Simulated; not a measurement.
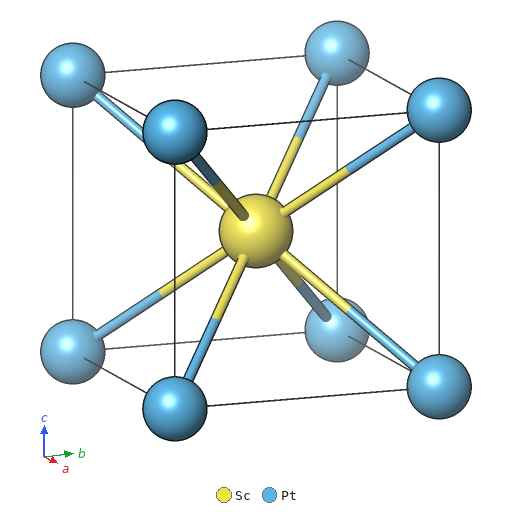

System: ScPt, space group Pm-3m (No. 221). The picture shows the cell.

Starting cell:
```xyz
2
Lattice="3.2700 0.0000 0.0000 0.0000 3.2700 0.0000 0.0000 0.0000 3.2700" Properties=species:S:1:pos:R:3 pbc="T T T"
Sc    1.6350    1.6350    1.6350
Pt    0.0000    0.0000    0.0000
```

Calculation: biaxial strain in the xy plane and strain along z of a crystal, fractional coordinates fixed, by plane-wave density functional theory with PAW datasets, free energies less that of the undisturbed cell. Level: PBEsol, no spin polarisation.

| setting | value |
| --- | --- |
| wave cutoff | 420 eV |
| k mesh | 14×14×14 |
| occupations | Gaussian |
| smearing width | 0.15 eV |
| k shift | (0, 0, 0) (mesh steps) |
| start | as given |

Describe the result: the map of the energy change over strain zz and strain xx = yy. The grid: strain zz −0.03, −0.015, 0, 0.015, 0.03 ; strain xx = yy −0.03, −0.015, 0, 0.015, 0.03.

At the origin the energy is lower than all eight neighbouring grid points, so a minimum lies at or close to the given structure. The energy change is least, 0.00 meV/atom, at strain zz of 0 and strain xx = yy of 0, and largest, 72.17 meV/atom, at strain zz of 0.03 and strain xx = yy of 0.03. Near the origin the softest direction lies along strain zz, turned by about 23° so that strain xx = yy takes the opposite sign; the curvature across the valley is 7.2 times that along it.

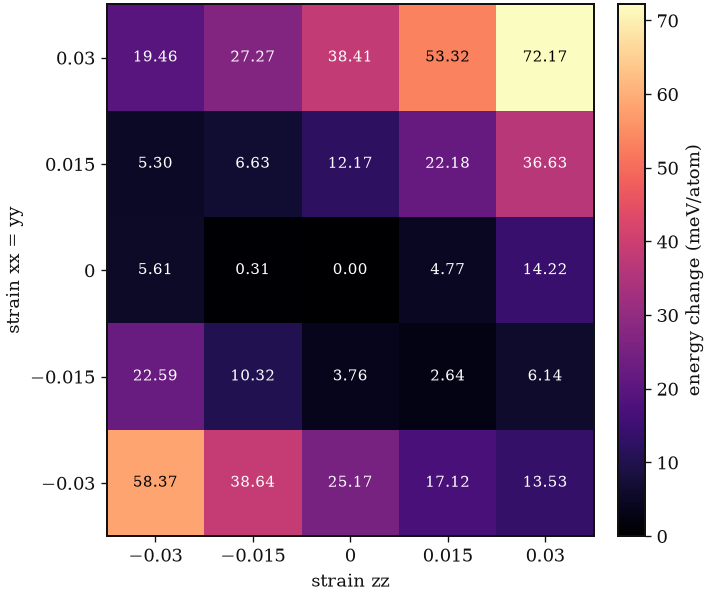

Keep in mind: reference crystal is not relaxed.

Timing: 24 of the runs behind this (PBEsol single point; inputs of 2 atoms) took 3.2 to 10 s of wall time each (median 7.4 s), on one thread of Arm Neoverse V1 or Arm Neoverse V2. Launch command: `dft run input.yaml --threads 1 --pin off --max-ram 2560MiB --backend cpu --events-out ev --progress --plain --runs-dir out`. The hosts were shared, and the program was a development build.
